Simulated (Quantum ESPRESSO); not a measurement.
System: Al2O3, space group P-3m1, 5 atoms in the cell.

```cif
data_structure
_symmetry_space_group_name_H-M 'P 1'
_symmetry_Int_Tables_number 1
_cell_length_a 3.0175
_cell_length_b 3.0175
_cell_length_c 7.5746
_cell_angle_alpha 90.000
_cell_angle_beta 90.000
_cell_angle_gamma 120.000
_cell_volume 59.73
loop_
_atom_site_label
_atom_site_type_symbol
_atom_site_fract_x
_atom_site_fract_y
_atom_site_fract_z
_atom_site_occupancy
Al1 Al 0.00000 0.00000 0.72205 1
Al2 Al 0.00000 0.00000 0.27795 1
O1 O 0.00000 0.00000 0.50000 1
O2 O 0.66667 0.33333 0.80055 1
O3 O 0.33333 0.66667 0.19945 1
```

Quantum ESPRESSO 7.5; PBEsol, GBRV 1.5 PBEsol, no spin polarisation, no spin-orbit coupling, 10×10×4 k mesh, 612 eV cutoff, Fermi-Dirac smearing of 0.05 eV.

Predict the main features of the band structure. The path is Γ–M–K–Γ–A–L–H–A|L–M|K–H.

A semiconductor. The gap along this path is 2.22 eV and direct: both edges lie at Γ. Two bands meet at the valence-band top at Γ: it is doubly degenerate (spin aside). The top valence band spans 1.5 eV and the lowest conduction band 4.4 eV. The direct gaps are 5.42 eV at L, 8.06 eV at K and 2.22 eV at Γ.

LDA, GGA and most meta-GGA functionals understate gaps. The cell is at −3 GPa in this functional. The usual form of Al2O3 is corundum.

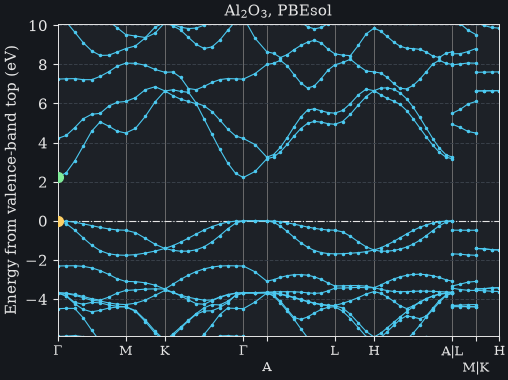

Band structure. Energies are counted from the top of the valence band.

Time and hardware: the PBEsol band structure behind this (5 atoms in its input) took 32 s of wall time on 2 MPI ranks of Intel Xeon Platinum 8259CL (Skylake/Cascade Lake). The host was shared, so the time is rough.
